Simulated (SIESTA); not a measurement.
**A series of single points on SiO2**

System: SiO2 (P4₃2₁2, 12 atoms in the cell).
Method: Kohn-Sham DFT of a periodic cell, LDA, PseudoDojo 0.4 standard, converted to PSML, no spin polarisation (SIESTA 5.4.2).

The 7 runs differ only in the geometry, by an even scaling of the cell at fixed fractional positions. The structure derives from a Materials Project entry.

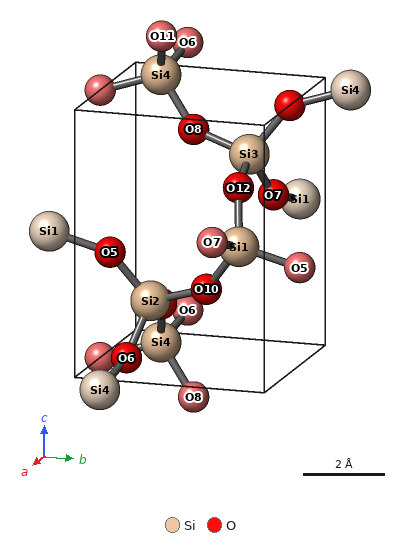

Figure 1. The structure of run 4 (ball-and-stick view of the cell of the calculation, seen slightly off an axis; neighbours outside the cell are drawn fainter; atoms are numbered from 1 in the order of the input). An atom can appear more than once, as a periodic image.

## Input of run 4
```
SystemName                      SiO2
SystemLabel                     SiO2
NumberOfSpecies                 2
NumberOfAtoms                   12
%block ChemicalSpeciesLabel
  1  14 Si
  2   8 O
%endblock ChemicalSpeciesLabel

LatticeConstant                 1.0 Ang
%block LatticeVectors
     4.9755888200     0.0000000000     0.0000000000
     0.0000000000     4.9755888200     0.0000000000
     0.0000000000     0.0000000000     6.9008894400
%endblock LatticeVectors
AtomicCoordinatesFormat         Fractional
%block AtomicCoordinatesAndAtomicSpecies
     0.8032465600     0.8032465600     0.5000000000  1  Si
     0.6967534400     0.3032465600     0.2500000000  1  Si
     0.3032465600     0.6967534400     0.7500000000  1  Si
     0.1967534400     0.1967534400     0.0000000000  1  Si
     0.7617576300     0.1103870700     0.4320415600  2  O
     0.8896129300     0.2382423700     0.0679584400  2  O
     0.1103870700     0.7617576300     0.5679584400  2  O
     0.2617576300     0.3896129300     0.8179584400  2  O
     0.2382423700     0.8896129300     0.9320415600  2  O
     0.7382423700     0.6103870700     0.3179584400  2  O
     0.3896129300     0.2617576300     0.1820415600  2  O
     0.6103870700     0.7382423700     0.6820415600  2  O
%endblock AtomicCoordinatesAndAtomicSpecies

%block kgrid.MonkhorstPack
    4   0   0  0.0
    0   4   0  0.0
    0   0   3  0.0
%endblock kgrid.MonkhorstPack
XC.Functional                   LDA
XC.Authors                      PW92
PAO.BasisSize                   DZP
PAO.EnergyShift                 0.003 Ry
Mesh.Cutoff                     800 Ry
OccupationFunction              FD
ElectronicTemperature           0.05 eV
MaxSCFIterations                120
SCF.MustConverge                false
SCF.Mixer.Method                Pulay
SCF.Mixer.Weight                0.25
SCF.Mixer.History               8
SCF.DM.Tolerance                5.0e-05
SCF.H.Tolerance                 1.0e-03 eV
WriteForces                     true
Charge.Mulliken                 end
```

Command:
```bash
siesta SiO2.fdf > SiO2.out 2>&1
```

Lattice vectors (Å) and fractional positions of run 4:
```
   4.975589    0.000000    0.000000
   0.000000    4.975589    0.000000
   0.000000    0.000000    6.900889
Si  0.803247  0.803247  0.500000
Si  0.696753  0.303247  0.250000
Si  0.303247  0.696753  0.750000
Si  0.196753  0.196753  0.000000
O   0.761758  0.110387  0.432042
O   0.889613  0.238242  0.067958
O   0.110387  0.761758  0.567958
O   0.261758  0.389613  0.817958
O   0.238242  0.889613  0.932042
O   0.738242  0.610387  0.317958
O   0.389613  0.261758  0.182042
O   0.610387  0.738242  0.682042
```

Run 3 differs from it as follows:
```diff
-     4.9755888200     0.0000000000     0.0000000000
-     0.0000000000     4.9755888200     0.0000000000
-     0.0000000000     0.0000000000     6.9008894400
+     4.9421946003     0.0000000000     0.0000000000
+     0.0000000000     4.9421946003     0.0000000000
+     0.0000000000     0.0000000000     6.8545733502
```

## Results, with one run withheld

```tsv
run	volume per atom (Å³)	free energy per atom, from the lowest run given (meV)	pressure (GPa)	gap on the mesh (eV)
1	13.383	27.36	11.16	6.20
2	13.667	11.34	6.95	6.09
3	13.952	?	?	?
4	14.237	0.00	−0.30	5.84
5	14.522	3.35	−3.41	5.71
6	14.806	11.96	−6.22	5.57
7	15.091	25.31	−8.76	5.42
```

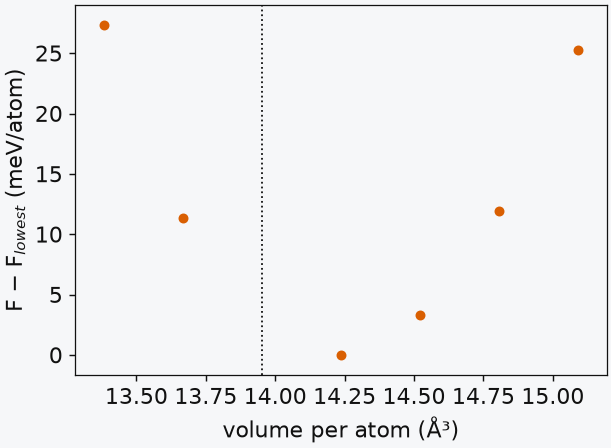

Figure 2. Free energy per atom of the runs given; the dotted line marks run 3.

Fit the runs given and predict run 3.

A cubic polynomial in V^(−2/3) (the Birch–Murnaghan form), fitted to the 6 runs given, misses them by at most 0.01 meV per atom. With x = V^(−2/3) − 0.17003 Å⁻², it reads F = 0.062774 − 482.77 x + 5.6544e+05 x² + 2.64e+05 x³ (meV per atom). At run 3 it gives 2.44 meV per atom, and the run itself gives 2.46. The slope of the fit gives a pressure −dF/dV of 3.13 GPa there, and the run prints 3.14 GPa. The fit has its minimum at 14.209 Å³ per atom, where V d²F/dV² gives 165 GPa. Cell shape and fractional positions are held, so this is the stiffness under even scaling; the relaxed bulk modulus wasn't computed. The gap on the mesh goes, without turning, from 6.20 eV in run 1 to 5.42 eV in run 7; run 3 has 5.97 eV. These are gaps of this functional on this mesh, which can miss the band edges; they aren't the measured gap.

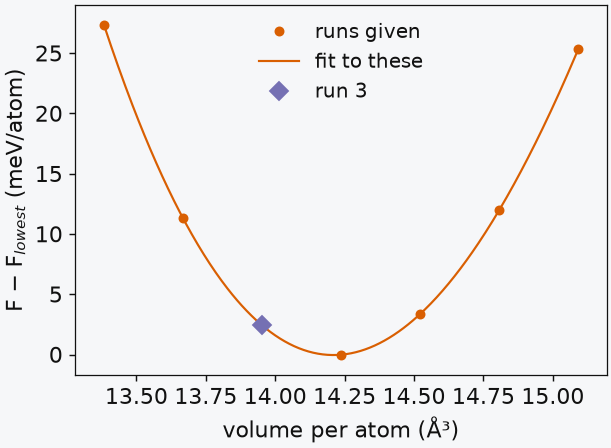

Figure 3. The fit and the withheld run.

## Some lines of the output (run 3)
```
[...]
outcell: Cell volume (Ang**3)        :    167.4249
stepf: Fermi-Dirac step function
siesta: Etot    =     -4055.832848
siesta: FreeEng =     -4055.832848
        iscf     Eharris(eV)        E_KS(eV)     FreeEng(eV)     dDmax    Ef(eV) dHmax(eV)
siesta: E_KS(eV) =            -4069.6530
siesta: E_KS - E_eggbox =     -4069.6530
siesta: Etot    =     -4069.652984
siesta: FreeEng =     -4069.652984
siesta:         Fermi =      -5.826497
siesta: Cell volume =        167.424925 Ang**3
    Orbital volume contribution        =           6.775405 eV
```

Notes: Points of doubt noted for this run: mulliken charges mean little with such far-reaching orbitals. With a small basis of atomic orbitals these values can differ much from converged plane-wave results.

Cost: 7 timed runs behind this (LDA single point; inputs of 12 atoms) took 6.5 to 8.2 min of wall time each (median 7.1 min), on one thread of Intel Xeon at 2.5 GHz (Skylake/Cascade Lake). Launch command of the longest: `siesta < SiO2.fdf > SiO2.out 2>&1`. The hosts were shared with other jobs, which can slow a run.
